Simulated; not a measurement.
# Energy of W along a shift of atoms along one path

System: W (C2/m, 2 atoms in the cell).
Method: DFT LDA, scalar-relativistic, plane waves, PAW, no spin polarisation.

The 6 runs differ only in the geometry, by a shift of atoms along one path in a fixed cell. The shift s is measured from run 4: W1 moves along the Cartesian direction (0.00, 1.00, 0.00), and W2 with it in fixed proportion. The structure derives from an entry of the Crystallography Open Database.

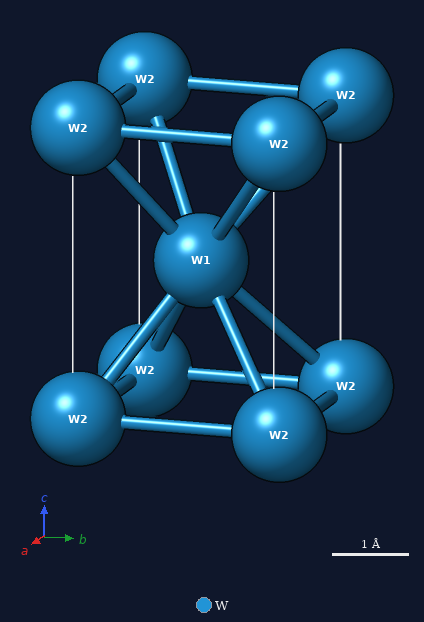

Figure 1. The structure of run 4 (ball-and-stick view of the cell of the calculation, seen slightly off an axis; atoms are numbered from 1 in the order of the input).

**Input of run 4**
```yaml
crystal:
  lattice:
    - [0.0, -1.98627029, -1.98627029]
    - [0.0, 1.98627029, -1.98627029]
    - [3.97254058, 0.0, 0.0]
  atoms:
    - { symbol: W, position: [0.5203396286, 0.4796603714, 0.4965764982] }
    - { symbol: W, position: [-0.0203396286, 0.0203396286, 0.0034235018] }
basis:
  ecutwfc: 420
kpoints:
  mp_grid: { grid: [16, 16, 12] }
hamiltonian:
  xc: lda
scf:
  occupations: { method: gaussian, width: 0.15 }
output:
  forces: true
  stress: true
  eigenvalues: true
```

Command:
```bash
dft run input.yaml --threads 2 --pin off --max-ram 4096MiB --backend cpu --events-out ev --progress --plain --runs-dir out
```

Lattice vectors (Å) and fractional positions of run 4:
```
   0.000000   -1.986270   -1.986270
   0.000000    1.986270   -1.986270
   3.972541    0.000000    0.000000
W   0.520340  0.479660  0.496576
W  -0.020340  0.020340  0.003424
```

Run 5 differs from it as follows:
```diff
-    - { symbol: W, position: [0.5203396286, 0.4796603714, 0.4965764982] }
-    - { symbol: W, position: [-0.0203396286, 0.0203396286, 0.0034235018] }
+    - { symbol: W, position: [0.5101698143, 0.4898301857, 0.4965764982] }
+    - { symbol: W, position: [-0.0101698143, 0.0101698143, 0.0034235018] }
```

**Results, with one run withheld**

```tsv
run	shift s of W1 (Å)	free energy per atom, from the lowest run given (meV)	pressure (GPa)	force along the path (eV/Å)
1	−0.1212	151.60	9.71	3.248
2	−0.0808	95.19	6.25	2.389
3	−0.0404	53.44	3.54	1.764
4	0.0000	23.81	1.62	1.172
5	0.0404	?	?	?
6	0.0808	0.00	0.04	0.000
```

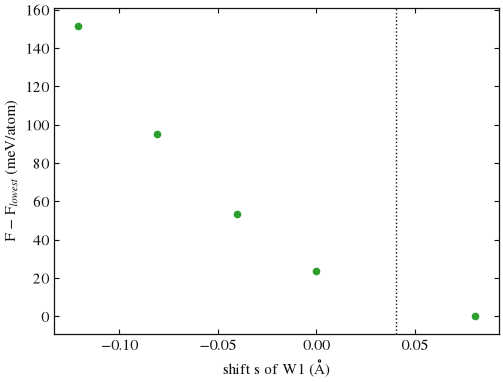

Figure 2. Free energy per atom of the runs given; the dotted line marks run 5.

Estimate the energy of run 5 from the others.

A cubic polynomial in the coordinate, fitted to the 5 runs given, misses them by at most 0.25 meV per atom. With x = s + 0.0323, it reads F = 46.323 − 816.18 x + 3896.2 x² − 2670.4 x³ (meV per atom). At run 5 it gives 6.55 meV per atom, and the run itself gives 5.98. The slope of the fit gives a force −dF/ds of 0.584 eV/Å along the path (summed over the atoms that move), and the printed forces give 0.592 eV/Å. The fit has no minimum inside this range.

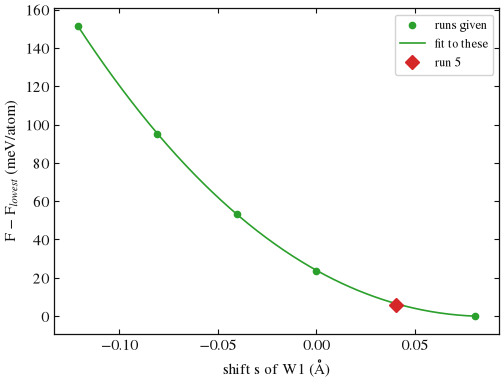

Figure 3. The fit and the withheld run.

**Output, shortened to warnings, some set-up lines, iterations and results (run 5)**
```
Basis set: ecut = 420 eV, 633 PW (Γ)
Symmetry: 4 space group operations
k-points: 826 of 3072
Initial density: superposition of atomic densities (neutral atoms: chi_scale 0, normalization atom), corrected by the library's trained network
[...]
SCF iter   1: F=—  HF=-20258.703334 eV  |F-HF|=—  |Δ(HF+E_count)|=         —  Δρ=7.71e-3  dr2=1.61e-2  ethr=1.77e-3  ⟨swp⟩=5.0  Hψ=63238  notcnv=0
SCF iter   2: F=—  HF=-20258.700092 eV  |F-HF|=—  |Δ(HF+E_count)|=   3.24e-3  Δρ=4.79e-3  dr2=6.24e-3  ethr=5.75e-5  ⟨swp⟩=1.1  Hψ=21665  notcnv=0
SCF iter   3: F=—  HF=-20258.698021 eV  |F-HF|=—  |Δ(HF+E_count)|=   2.07e-3  Δρ=1.98e-4  dr2=5.53e-6  ethr=2.23e-5  ⟨swp⟩=2.5  Hψ=22570  notcnv=0
SCF iter   4: F=—  HF=-20258.698020 eV  |F-HF|=—  |Δ(HF+E_count)|=   1.04e-6  Δρ=5.42e-5  dr2=9.00e-7  ethr=1.98e-8  ⟨swp⟩=2.0  Hψ=26614  notcnv=0
SCF iter   5: F=-20258.698020 eV  HF=-20258.698020 eV  |F-HF|=5.53e-8  |Δ(HF+E_count)|=   3.29e-7  Δρ=1.02e-5  dr2=7.21e-8  ethr=3.21e-9  ⟨swp⟩=2.0  Hψ=24603  notcnv=0
SCF iter   6: F=-20258.698020 eV  HF=-20258.698020 eV  |F-HF|=2.41e-8  |Δ(HF+E_count)|=   6.84e-9  Δρ=5.75e-6  dr2=2.88e-8  ethr=2.57e-10  ⟨swp⟩=2.9  Hψ=54501  notcnv=0
SCF 1 converged in 6 iterations: F = -20258.698020 eV  dr2 = 2.88e-8
SCF converged after 6 iterations
Free energy (F): -20258.698020 eV
Harris-Foulkes:  -20258.698020 eV  (|F-HF|=2.41e-8)
Internal energy: -20258.671594 eV  (E = F + TS)
E sigma→0 (E₀):  -20258.684807 eV
Entropy (-TS):   -0.026425 eV (-13.213 meV/atom)
Fermi energy:    22.072282 eV
--- Per-component energies (eV) ---
  E_band       = -161.329334
  E_kinetic    = 903.557493
  E_local      = -1200.369490  (includes V_loc(G=0)·N_el)
  E_nonlocal   = 13.867291
  E_hartree    = 430.401092
  E_xc         = -530.618637
  E_vxc        = -478.579036  (∫ρ·V_xc dr)
  E_paw        = -16619.593896  (= ΣΔE_a)
  E_vpaw       = -260.608635  (= ΣTr[D̂ρ^β])
  E_aug_tail   = -0.000135  (compensation charges beyond the density's cutoff)
  E_ewald      = -3256.481619
  E_core_change = 0.566306  (= ΣΔE_core)
  E_smearing   = -0.026425  (= −TS)
  E_closure    = 0.000000  (closes the sum)
  Σ components = -20258.698020   (vs F -20258.698020, Δ=0.00e0)
--- Forces (eV/Å), atoms counted from 1 ---
  atom   1  W      0.43415885     0.29584403     0.00000000
  atom   2  W     -0.43415885    -0.29584403     0.00000000
  max |Σ_I F_I| component: 5.55e-17 eV/Å
--- Stress (GPa, compression-positive) ---
        0.671001      -0.514020       0.000000
       -0.514020      -0.147161       0.000000
        0.000000       0.000000       0.817914
  P = ⅓ Tr σ = 0.4473 GPa (4.473 kbar)
```

Notes: Spin–orbit coupling is left out, which matters for W.

Time and hardware: 6 timed runs behind this (LDA single point; inputs of 2 atoms) took 2.2 to 5.8 s of wall time each (median 5.4 s), on 2 threads of Intel Xeon 6975P-C (Granite Rapids). The hosts were shared with other jobs. The program was a development build.
